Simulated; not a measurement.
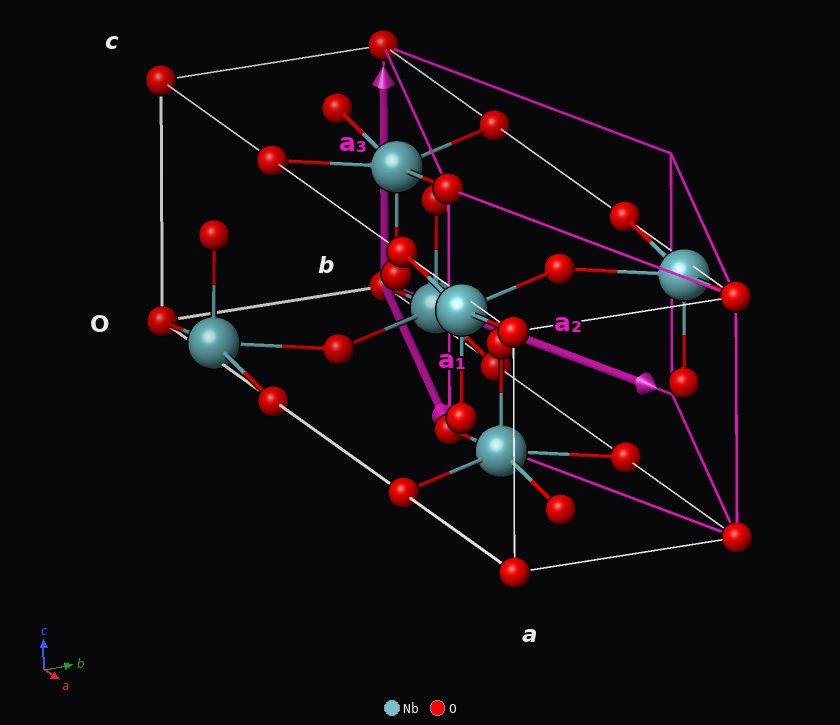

The conventional cell (thin) and a primitive cell (coloured, vectors a₁, a₂, a₃, drawn from the corner at b). Crystal: Nb₂O₅, the geometry relaxed with DFT, PBEsol, plane waves, PAW. Symmetry computed with spglib at a tolerance of 0.002 Å; standard conventional cell.

a = 12.868 Å, b = 3.820 Å, c = 3.958 Å, α = 90.00°, β = 90.66°, γ = 90.00°.

Q: What is the centring, and how are the primitive vectors built?

A: C, C-centred monoclinic, with lattice points at (0, 0, 0), (1/2, 1/2, 0). a₁ = 1/2 a − 1/2 b; a₂ = 1/2 a + 1/2 b; a₃ = c.

Q: Give the primitive cell's size and content.

A: Edges 6.712, 6.712, 3.958 Å; angles 90.63°, 90.63°, 33.07°; volume 97.30 Å³, 1/2 of the conventional cell; 7 of its 14 atoms.

Time and hardware: the PBEsol relaxation behind this (7 atoms in its input) took 39 s of wall time on 2 threads of AMD EPYC 7R13 (Zen 3), with a peak memory of 0.65 GiB. The host was shared with other jobs. The program was a development build.
